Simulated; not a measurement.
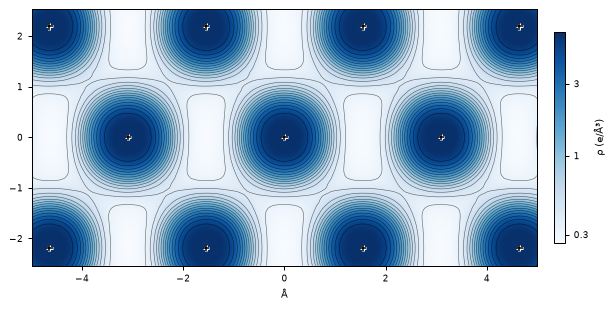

The valence pseudo-density on a plane through atoms (crosses mark nuclei in the plane).

All numbers below come from DFT PBE, scalar-relativistic, plane waves, PAW.

Candidates:
A. In₂Pt, a = 6.41 Å, b = 6.41 Å, c = 6.41 Å, α = 90.00°, β = 90.00°, γ = 90.00°. Space group Fm-3m; changed on purpose from its base cell (volume × 0.97); computed pressure about 3 GPa in this cell.
B. Mo, a = 3.10 Å, b = 3.10 Å, c = 3.10 Å, α = 90.00°, β = 90.00°, γ = 90.00°. Space group Im-3m; changed on purpose from its base cell (volume × 0.94); computed pressure about 18 GPa in this cell; computed without spin polarisation.
C. NbPd₃, a = 3.89 Å, b = 3.89 Å, c = 8.00 Å, α = 90.00°, β = 90.00°, γ = 90.00°. Space group I4/mmm; changed on purpose from its base cell (volume × 0.97, shape and atoms relaxed); computed pressure about 7 GPa in this cell; computed without spin polarisation.

Which system is this?

Candidate B: Mo on the (11̄0) plane of the conventional cell, which holds Mo. Mo–Mo (2.68 Å): ρ is about 0.4 e/Å³ halfway.

Wall time of the runs: PBE single point (2 runs), 2.2 to 3.8 s each; PBE fixed-volume relaxation (4 atoms), 93 s. They ran on one thread of various AMD EPYC and Intel Xeon processors. The times give a sense of scale, and aren't a controlled comparison. The hosts were shared, and the program was a development build.
